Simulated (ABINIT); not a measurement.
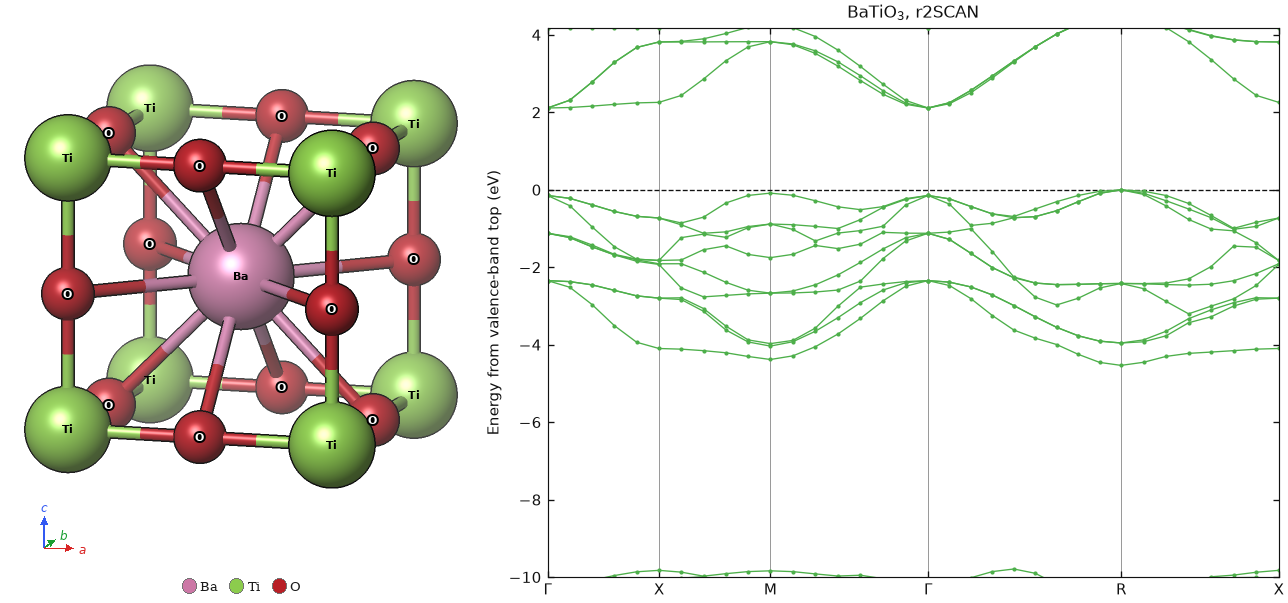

Band structure, beside the structure. Energies are counted from the top of the valence band.

Structure: cubic perovskite-type BaTiO$_{3}$, space group Pm-3m, 5 atoms in the cell; cubic a = 4.006 Å.

ABINIT 10.8.3 (patched build); r2SCAN, JTH PAW PBE v2.0, no spin polarisation, no spin-orbit coupling, 7×7×7 k mesh, 762 eV cutoff.

**Read off the fundamental gap and say whether it is direct.**

The material is gapped. The gap along this path is 2.11 eV and indirect, from the valence-band top at R to the conduction-band bottom at Γ; the smallest direct gap is 2.26 eV, at Γ. At M the top valence band lies only 0.08 eV lower.

**How many bands meet at the valence-band top?**

Three bands meet at the valence-band top at R: it is triply degenerate (spin aside).

**What are the direct gaps at Γ, M and X?**

The direct gaps are 2.26 eV at Γ, 3.91 eV at M and 2.99 eV at X.

This set's barium file shifts pressures by 1.5 GPa and gaps by 0.1 eV against other sets. The PAW data sets were made with another functional. LDA, GGA and most meta-GGA functionals understate gaps. BaTiO3 is cubic only at high temperature; at room temperature it is distorted.

Cost: a run of the r2SCAN band structure behind this (5 atoms in its input) took 4.8 min on one thread of Intel Xeon 6975P-C (Granite Rapids). Command: `abinit run.abi > log 2>&1`. The host was shared, so the time is rough.
